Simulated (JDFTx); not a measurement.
## RuN: 7 runs along one coordinate

System: RuN (2 atoms in the cell).
Method: Kohn-Sham DFT of a periodic cell, PBE, PseudoDojo-SR-PBE-0.5-standard, no spin polarisation (JDFTx 1.7.0 (patched build)).

The 7 runs differ only in the geometry, by an even scaling of the cell at fixed fractional positions. The structure derives from a Materials Project entry.

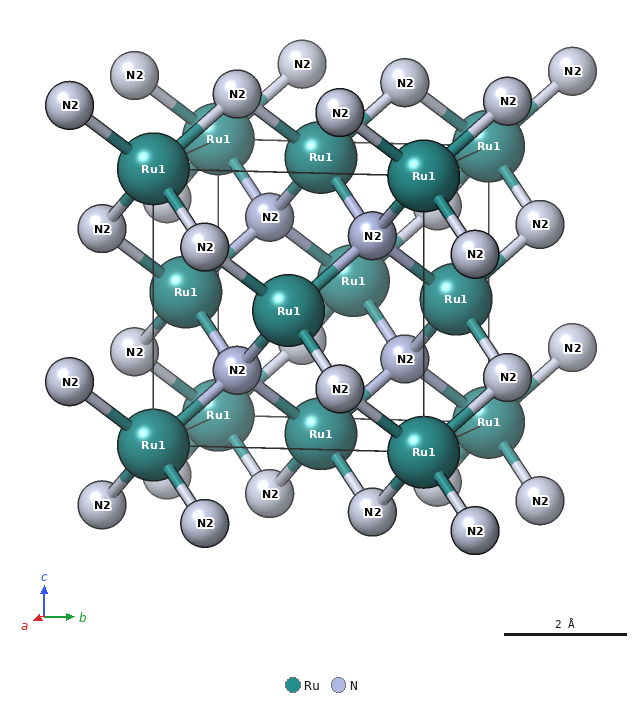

Figure 1. The structure of run 4 (ball-and-stick view of the cell 4 times as large as that of the calculation, set on its symmetry axes, seen slightly off an axis; neighbours outside the cell are drawn fainter; atoms are numbered from 1 in the order of the input).

## Input of run 4
```
lattice \
    0.0000000000     4.3126139089     4.3126139089 \
    4.3126139089     0.0000000000     4.3126139089 \
    4.3126139089     4.3126139089     0.0000000000
coords-type Lattice
ion Ru     0.0000000000     0.0000000000     0.0000000000 1
ion N      0.2500000000     0.2500000000     0.2500000000 1

ion-species pseudo/Ru.upf
ion-species pseudo/N.upf
elec-cutoff 42 336
elec-ex-corr gga-PBE
kpoint-folding 10 10 10
elec-smearing Fermi 0.0018374661
elec-n-bands 17
electronic-SCF nIterations 100 energyDiffThreshold 1e-09
electronic-minimize nIterations 30 energyDiffThreshold 1e-7
forces-output-coords Cartesian

dump-name run.$VAR
dump End Ecomponents EigStats BandEigs Kpoints Forces Stress
```

Command:
```bash
jdftx -c 1 -i RuN.in -o RuN.out
```

Lattice vectors (Å) and fractional positions of run 4:
```
   0.000000    2.282137    2.282137
   2.282137    0.000000    2.282137
   2.282137    2.282137    0.000000
Ru  0.000000  0.000000  0.000000
N   0.250000  0.250000  0.250000
```

Run 5 differs from it as follows:
```diff
-    0.0000000000     4.3126139089     4.3126139089 \
-    4.3126139089     0.0000000000     4.3126139089 \
-    4.3126139089     4.3126139089     0.0000000000
+    0.0000000000     4.3411750982     4.3411750982 \
+    4.3411750982     0.0000000000     4.3411750982 \
+    4.3411750982     4.3411750982     0.0000000000
```

## Results, with one run withheld

| run | volume per atom (Å³) | free energy per atom, from the lowest run given (meV) | pressure (GPa) |
| --- | --- | --- | --- |
| 1 | 11.173 | 28.12 | 15.78 |
| 2 | 11.410 | 9.71 | 9.09 |
| 3 | 11.648 | 0.67 | 3.12 |
| 4 | 11.886 | 0.00 | −2.21 |
| 5 | 12.123 | ? | ? |
| 6 | 12.361 | 20.29 | −11.21 |
| 7 | 12.599 | 39.73 | −15.00 |

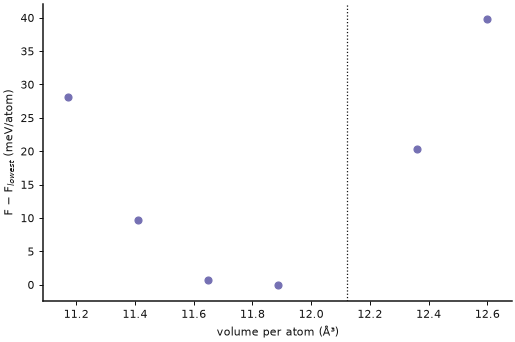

Figure 2. Free energy per atom of the runs given; the dotted line marks run 5.

Fit the runs given and predict run 5.

A cubic polynomial in V^(−2/3) (the Birch–Murnaghan form), fitted to the 6 runs given, misses them by at most 0.01 meV per atom. With x = V^(−2/3) − 0.19263 Å⁻², it reads F = −0.55813 − 537.91 x + 5.7976e+05 x² + 1.0707e+06 x³ (meV per atom). At run 5 it gives 6.80 meV per atom, and the run itself gives 6.81. The slope of the fit gives a pressure −dF/dV of −6.92 GPa there, and the run prints −6.97 GPa. The two needn't agree exactly: the fit is approximate, and the printed stress is taken on a finite basis. The fit has its minimum at 11.786 Å³ per atom, where V d²F/dV² gives 262 GPa: the bulk modulus at this level, since symmetry fixes the shape and the positions.

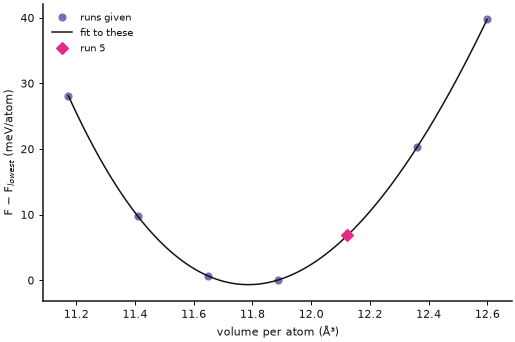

Figure 3. The fit and the withheld run.

## Some lines of the output (run 5)
```
[...]
unit cell volume = 163.626
     Etot =     -105.2147799251150104
        F =     -105.2152644135895372
	HOMO-LUMO gap: +0.001508
	Optical gap  : +0.032216 at state 30 ( [ +0.000000 +0.500000 +0.500000 ] spin 0 )
```

Notes: The cell holds an odd number of electrons but the run has no spin polarisation, so it comes out as a metal.

Time and hardware: 7 timed runs behind this (PBE equation of state; inputs of 2 atoms) took 68 to 94 s of wall time each (median 72 s), on one thread of Arm Neoverse V1. The hosts were shared, so the times are rough.
